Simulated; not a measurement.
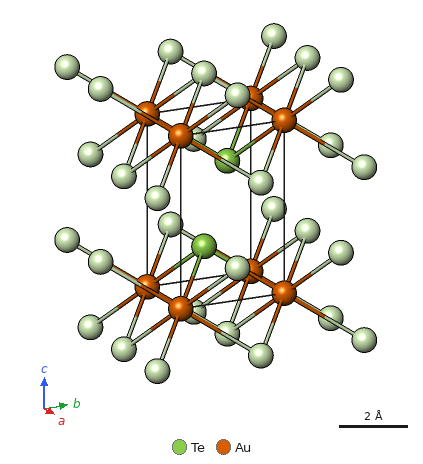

A ball-and-stick rendering, viewed slightly off an axis. The conventional unit cell is drawn as a box. The first bonded neighbours in the surrounding cells are also shown, in fainter colours.

Te2Au, cadmium iodide (CdI₂, 1T) type, space group P-3m1 (No. 164), a = 4.224 Å, b = 4.224 Å, c = 5.180 Å, α = 90.00°, β = 90.00°, γ = 120.00°. Origin of the cell: a structure as deposited in the Crystallography Open Database. Earlier steps of the study may have refined or changed the cell and positions. It was the input of a calculation with the program.

This one geometry was computed with an electronic-structure code (DFT, plane waves, PAW) at four levels of theory: r2SCAN, LDA, PBE and PBE with spin-orbit coupling.

### Which level gives the highest pressure at this volume, and what does that say about its equilibrium volume?

Highest: PBE (0.0 GPa) and PBE with spin-orbit coupling (0.0 GPa), which points to the largest equilibrium volume. Lowest, with the smallest volume: LDA (-5.5 GPa). Levels within 0.5 GPa of each other can't be told apart.

### How does the band gap change with the level of theory?

All levels give a metal.

### Collect the results in a table.

| level | cutoff (eV) | k-mesh of the run's cell | gap (eV) | pressure (GPa) |
| --- | --- | --- | --- | --- |
| r2SCAN | 500 | 12×12×8 | metal | -1.4 |
| LDA | 420 | 12×12×8 | metal | -5.5 |
| PBE | 420 | 12×12×8 | metal | 0.0 |
| PBE with spin-orbit coupling | 420 | 12×12×8 | metal | 0.0 |

Gaps are taken on the k-mesh, the band path or extra points of each run.

Wall time of the runs with 3 atoms in the input: LDA single point, 62 s; PBE single point, 76 s; r2SCAN single point, 2 min; PBE single point with spin-orbit coupling, 3.3 min. They ran on one thread of Arm Neoverse V1 or Arm Neoverse V2. Launch command: `dft run input.yaml --threads 1 --pin off --max-ram 2560MiB --backend cpu --events-out ev --progress --plain --runs-dir out`. This isn't a like-for-like benchmark. The hosts were shared with other jobs. The program was a development build.
